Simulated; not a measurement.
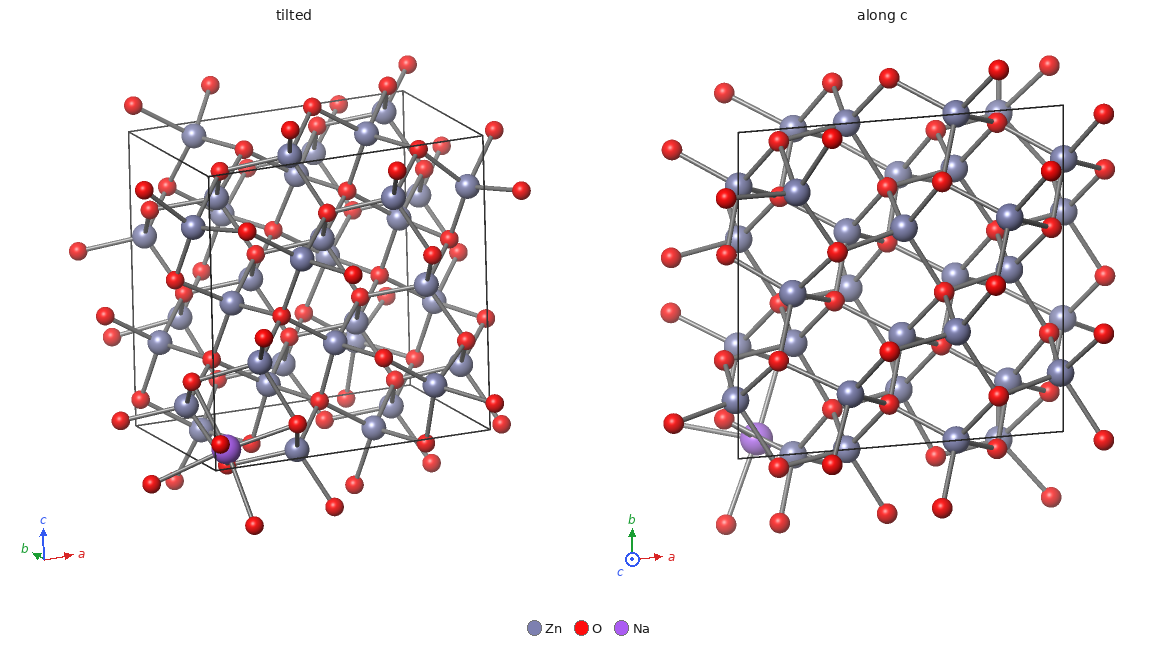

Figure: ball-and-stick view slightly off an axis and along the c axis. Lines trace the edges of the simulation cell. Some neighbours outside the box are added.

Summary of the structure:

The solid is NaZn24O24. It belongs to space group R3 (No. 146) and has a rhombohedral (trigonal R) lattice. Cell content 1 Na, 24 Zn, 24 O; Z = 1. Each Zn has four O in a distorted tetrahedral arrangement. The neighbours of Na are six O in a distorted octahedral arrangement. Coordination numbers (contacts within bonding distance): O 4 to 5 (mean 4.2). The bonds build a three-dimensional framework.

The structure comes from a structure listed in the Materials Project, repeated into a supercell with a point defect put in. The atoms were relaxed in a fixed cell with DFT PBE, scalar-relativistic, plane waves, PAW.

A run of the PBE relaxation behind this (49 atoms in its input) took 80 s of wall time on 4 threads of Arm Neoverse V1, with a peak memory of 1.8 GiB. The host was shared, and the program was a development build.
